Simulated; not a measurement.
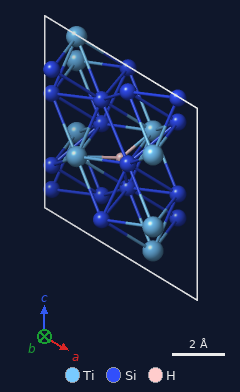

This is the input geometry for a relaxation of a defect cell of composition Ti₈Si₁₆H. The picture is a ball-and-stick view of the cell of the calculation (origin shifted), seen along the b axis.

Case: H interstitial, charge +0, atoms relaxed.

All numbers below come from DFT PBE, scalar-relativistic, plane waves, PAW.

Input
```yaml
crystal:
  lattice:
    - [4.8077378224, 4.1351811263, 4.2795976061]
    - [-4.8077378224, 4.1351811263, -4.2795976061]
    - [-4.8077378224, -4.1351811263, 4.2795976061]
  atoms:
    - { symbol: Ti, position: [0.5, 0.375, 0.375] }
    - { symbol: Ti, position: [0.5, 0.875, 0.875] }
    - { symbol: Ti, position: [0.0, 0.125, 0.625] }
    - { symbol: Ti, position: [0.0, 0.625, 0.125] }
    - { symbol: Ti, position: [0.0, 0.25, 0.25] }
    - { symbol: Ti, position: [0.0, 0.75, 0.75] }
    - { symbol: Ti, position: [0.5, 0.0, 0.5] }
    - { symbol: Ti, position: [0.5, 0.5, 0.0] }
    - { symbol: Si, position: [0.3368244589, 0.9618244589, 0.125] }
    - { symbol: Si, position: [0.3368244589, 0.4618244589, 0.625] }
    - { symbol: Si, position: [0.8368244589, 0.7118244589, 0.375] }
    - { symbol: Si, position: [0.8368244589, 0.2118244589, 0.875] }
    - { symbol: Si, position: [0.6631755411, 0.2881755411, 0.125] }
    - { symbol: Si, position: [0.6631755411, 0.7881755411, 0.625] }
    - { symbol: Si, position: [0.1631755411, 0.0381755411, 0.375] }
    - { symbol: Si, position: [0.1631755411, 0.5381755411, 0.875] }
    - { symbol: Si, position: [0.6631755411, 0.9131755411, 0.25] }
    - { symbol: Si, position: [0.6631755411, 0.4131755411, 0.75] }
    - { symbol: Si, position: [0.1631755411, 0.6631755411, 0.5] }
    - { symbol: Si, position: [0.1631755411, 0.1631755411, 0.0] }
    - { symbol: Si, position: [0.3368244589, 0.5868244589, 0.25] }
    - { symbol: Si, position: [0.3368244589, 0.0868244589, 0.75] }
    - { symbol: Si, position: [0.8368244589, 0.3368244589, 0.5] }
    - { symbol: Si, position: [0.8368244589, 0.8368244589, 0.0] }
    - { symbol: H, position: [0.7901365176, 0.0675771278, 1.0079944299] }
basis:
  ecutwfc: 420
  xc_grid: 2
kpoints:
  mp_grid: { grid: [4, 4, 4], shift: [0.5, 0.5, 0.5] }
hamiltonian:
  xc: pbe
scf:
  occupations: { method: gaussian, width: 0.1 }
output:
  forces: true
  stress: false
  eigenvalues: true
  write_density: true
  write_potential: true
  elf: true
  volumetric_format: npy
relax:
  adjacent_minimum: "off"
  f_tol: 0.02
  max_steps: 60
```

Launched with:
```bash
dft run input.yaml --threads 4 --pin off --max-ram 10240MiB --backend cpu --events-out ev --progress --plain --runs-dir out
```

Q: Predict the outcome.

A: H25 moves most: 0.33 Å along [1 −2 −2]. Largest moves by element: H 0.33 Å, Si 0.17 Å, Ti 0.03 Å. The lattice vectors keep their values. Near-neighbour distances that change, for instance: Ti2–Si12 2.786 → 2.957 Å, Ti5–H25 1.667 → 1.831 Å, Si12–Si16 2.699 → 2.571 Å, Si12–H25 1.672 → 1.797 Å. Among the angles between lasting bonds that change: Ti2–H25–Ti5 139.0° → 120.5°, Ti5–H25–Si12 99.9° → 92.8°. Over 5 geometry steps the energy falls by 0.335 eV per cell of the calculation. Largest force component: 1.3 eV/Å at the start, 0.0056 eV/Å at the end.

After the run, drawn alike:

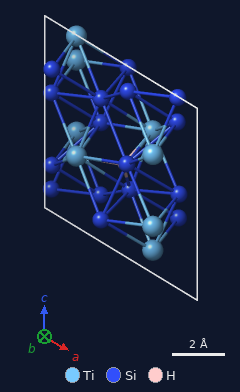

Limits of the set-up: the periodic images lie only 7.7 Å apart, so the values are limited by the cell's size.

Cost: the PBE relaxation behind this (25 atoms in its input) took 3.6 min on 4 threads of Intel Xeon Platinum 8259CL (Skylake/Cascade Lake), with a peak memory of 1.7 GiB. The host was shared, and the program was a development build.
